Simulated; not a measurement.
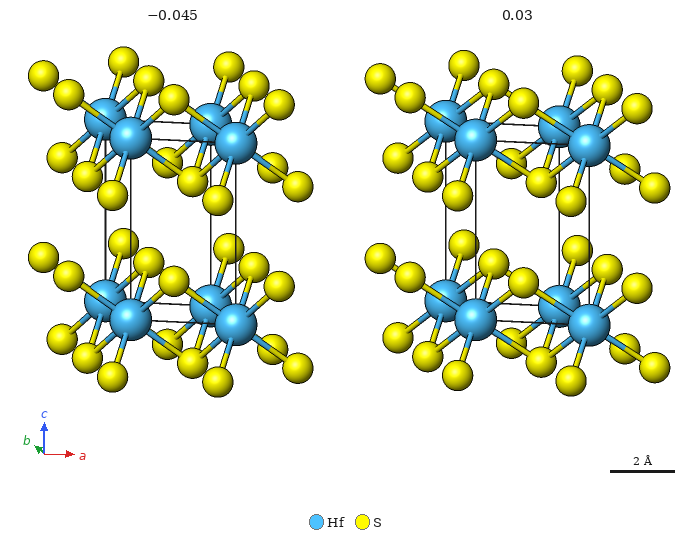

Solid HfS2 (set up in P-3m1), under uniaxial strain along a (b, c and atoms relaxed), with energies (extrapolated to zero smearing) counted from the relaxed crystal, which is the row at zero. The picture shows the first and the last member. Style: ball-and-stick. Shown: the cell of the calculation, slightly off an axis.

Computed with an electronic-structure code: DFT PBE+D3(BJ), scalar-relativistic, plane waves, PAW. Settings: plane-wave cutoff 420 eV; k-point mesh 9 × 9 × 6; occupations gaussian; smearing width 0.02 eV; no spin polarisation; force threshold 0.008 eV/Å.

```csv
strain,energy (meV/atom),a (Å),b (Å),c (Å),band gap (eV)
−0.045,20.85,3.444,3.585,5.803,0.43
−0.03,8.96,3.498,3.592,5.792,0.65
−0.015,?,?,?,?,?
0.0,0.00,3.606,3.606,5.770,0.85
0.015,2.06,3.660,3.613,5.754,0.87
0.03,7.98,3.715,3.620,5.741,0.88
```

Q: Fill in the missing row.

A: A parabola through three neighbouring rows (−0.045, −0.03, 0.0) gives, with Lagrange weights, (−0.3333)(20.85) + (1.0000)(8.96) + (0.3333)(0.00) = 2.01 meV/atom. The calculation gives 2.16 meV/atom (a = 3.552 Å, b = 3.599 Å, c = 5.781 Å). The estimate is 0.15 meV/atom too low. For the gap a parabola through the rows −0.045, −0.03, 0.0 gives 0.79 eV, and the calculation 0.78 eV (semilocal gaps, lower than measured ones as a rule). From the first member to the last: Hf–Hf 3.444 → 3.715 Å, Hf–S 2.515 → 2.560 Å, Hf–S 2.550 → 2.533 Å.

The whole series:

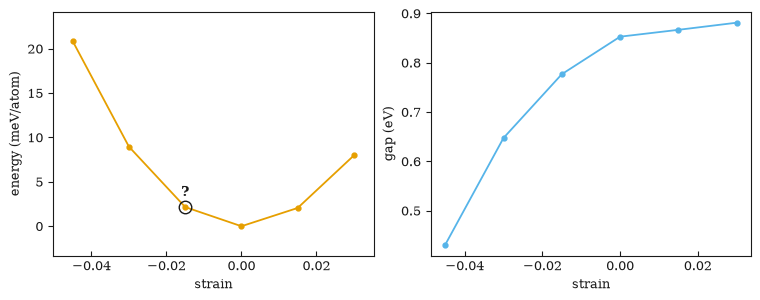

Wall time of the runs with 3 atoms in the input, where recorded: PBE+D3(BJ) single point, 2.2 s on one thread of AMD EPYC 9R45 (Zen 5); PBE+D3(BJ) cell relaxation (5 runs), 3 to 3.3 min each on one thread (processor not recorded). The times give a sense of scale, and aren't a controlled comparison. Some hosts were shared, so the times are rough. The program was a development build.
